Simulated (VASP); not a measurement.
# A series of single points on TiSi

System: TiSi (Cmmm, 2 atoms in the cell).
Method: Kohn-Sham DFT of a periodic cell, PBEsol, VASP PAW PBE potentials, recommended, no spin polarisation (VASP 6.6.1).

The 7 runs differ only in the geometry, by an even scaling of the cell at fixed fractional positions. The structure derives from a Materials Project entry.

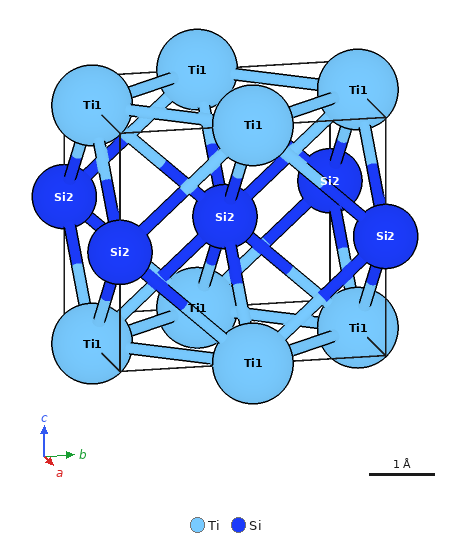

Figure 1. The structure of run 4 (ball-and-stick view of the cell 2 times as large as that of the calculation, set on its symmetry axes, seen slightly off an axis; atoms are numbered from 1 in the order of the input).

**INCAR of run 4**
```
SYSTEM = TiSi
  ALGO = Normal
  EDIFF = 1E-7
  ENCUT = 520
  GGA = PS
  ISIF = 2
  ISMEAR = -1
  LASPH = .True.
  LCHARG = .False.
  LREAL = .False.
  LWAVE = .False.
  NBANDS = 15
  NELM = 60
  PREC = Accurate
  SIGMA = 0.05
```

**KPOINTS of run 4**
```
k-points
0
Gamma
  10 10 7
  0 0 0
```

**POSCAR of run 4**
```
TiSi
1.0
    1.8161780000     -2.1176240000      0.0000000000
    1.8161780000      2.1176240000      0.0000000000
    0.0000000000      0.0000000000      3.8039340000
Ti Si
1 1
Direct
    0.5000000000      0.5000000000      0.0000000000
    0.0000000000      0.0000000000      0.5000000000
```

Command:
```bash
cat potpaw_PBE.64/Ti_sv/POTCAR potpaw_PBE.64/Si/POTCAR > POTCAR
mpirun -np 1 vasp_std > vasp.out
```

Lattice vectors (Å) and fractional positions of run 4:
```
   1.816178   -2.117624    0.000000
   1.816178    2.117624    0.000000
   0.000000    0.000000    3.803934
Ti  0.500000  0.500000  0.000000
Si  0.000000  0.000000  0.500000
```

Run 6 differs from it as follows:
```diff
-    1.8161780000     -2.1176240000      0.0000000000
-    1.8161780000      2.1176240000      0.0000000000
-    0.0000000000      0.0000000000      3.8039340000
+    1.8400778197     -2.1454906694      0.0000000000
+    1.8400778197      2.1454906694      0.0000000000
+    0.0000000000      0.0000000000      3.8539915036
```

**Results, with one run withheld**

| run | volume per atom (Å³) | free energy per atom, from the lowest run given (meV) | pressure (GPa) |
| --- | --- | --- | --- |
| 1 | 13.752 | 5.79 | 4.80 |
| 2 | 14.045 | 0.01 | 1.49 |
| 3 | 14.337 | 0.00 | −1.52 |
| 4 | 14.630 | 5.23 | −4.26 |
| 5 | 14.922 | 15.22 | −6.73 |
| 6 | 15.215 | ? | ? |
| 7 | 15.508 | 47.62 | −10.96 |

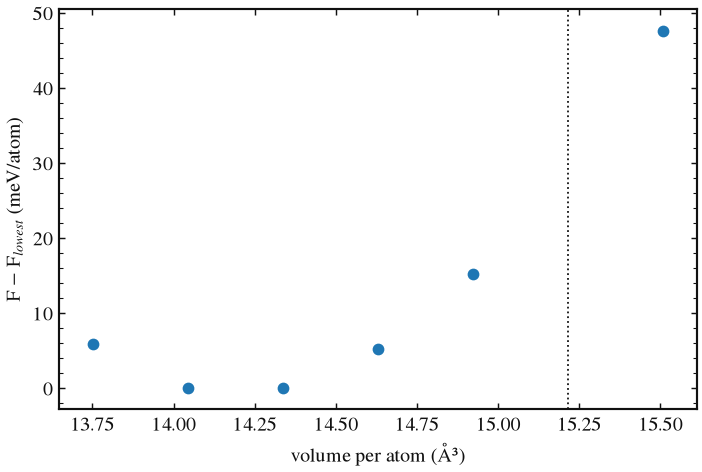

Figure 2. Free energy per atom of the runs given; the dotted line marks run 6.

Fit the runs given and predict run 6.

A cubic polynomial in V^(−2/3) (the Birch–Murnaghan form), fitted to the 6 runs given, misses them by at most 0.02 meV per atom. With x = V^(−2/3) − 0.16807 Å⁻², it reads F = 2.5633 − 2552.2 x + 5.0141e+05 x² − 1.052e+05 x³ (meV per atom). At run 6 it gives 29.47 meV per atom, and the run itself gives 29.49. The slope of the fit gives a pressure −dF/dV of −8.90 GPa there, and the run prints −8.95 GPa. The two needn't agree exactly: the fit is approximate, and the printed stress carries an error of its own. The fit has its minimum at 14.189 Å³ per atom, where V d²F/dV² gives 146 GPa. Cell shape and fractional positions are held, so this is the stiffness under even scaling; the relaxed bulk modulus wasn't computed.

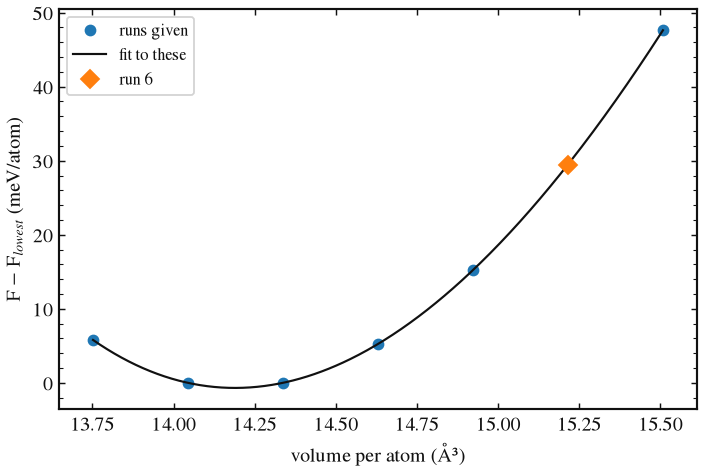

Figure 3. The fit and the withheld run.

**OSZICAR and lines of OUTCAR (run 6)**
```
N       E                     dE             d eps       ncg     rms          rms(c)
DAV:   1     0.115237491341E+03    0.11524E+03   -0.80866E+03  3720   0.118E+03
DAV:   2    -0.685347997684E+01   -0.12209E+03   -0.11685E+03  3923   0.313E+02
DAV:   3    -0.165399042766E+02   -0.96864E+01   -0.94781E+01  6491   0.741E+01
DAV:   4    -0.169946867348E+02   -0.45478E+00   -0.45404E+00  4198   0.134E+01
DAV:   5    -0.170092423437E+02   -0.14556E-01   -0.14554E-01  5156   0.224E+00    0.112E+01
DAV:   6    -0.155184734775E+02    0.14908E+01   -0.51212E+00  4489   0.312E+01    0.392E+00
DAV:   7    -0.152994382161E+02    0.21904E+00   -0.63185E-01  4197   0.107E+01    0.265E+00
DAV:   8    -0.152794141403E+02    0.20024E-01   -0.16113E-01  4406   0.447E+00    0.873E-01
DAV:   9    -0.152732378527E+02    0.61763E-02   -0.31458E-02  4084   0.259E+00    0.349E-01
DAV:  10    -0.152731363934E+02    0.10146E-03   -0.26958E-03  4693   0.628E-01    0.610E-02
DAV:  11    -0.152731373355E+02   -0.94216E-06   -0.29201E-04  4418   0.134E-01    0.570E-02
DAV:  12    -0.152731296200E+02    0.77155E-05   -0.16343E-05  4588   0.492E-02    0.248E-02
DAV:  13    -0.152731277239E+02    0.18961E-05   -0.41022E-06  4329   0.214E-02    0.241E-03
DAV:  14    -0.152731278003E+02   -0.76458E-07   -0.18953E-07  4008   0.375E-03
   1 F= -.15273128E+02 E0= -.15268632E+02  d E =-.899131E-02
[... from OUTCAR:]
  free energy    TOTEN  =       -15.27312780 eV
  energy without entropy =      -15.26413649  energy(sigma->0) =      -15.26863215
 E-fermi :   9.5181     XC(G=0): -11.6561     alpha+bet :-17.1132
  free  energy   TOTEN  =       -15.2731278003 eV
  energy  without entropy=      -15.2641364900  energy(sigma->0) =      -15.26863215
```

Wall-clock times with 2 atoms in the input: PBEsol equation of state (6 runs), 48 to 56 s each; PBEsol single point, 54 s. They ran on one MPI rank of Intel Xeon Platinum 8175M (Skylake/Cascade Lake). This isn't a like-for-like benchmark. The hosts were shared with other jobs.
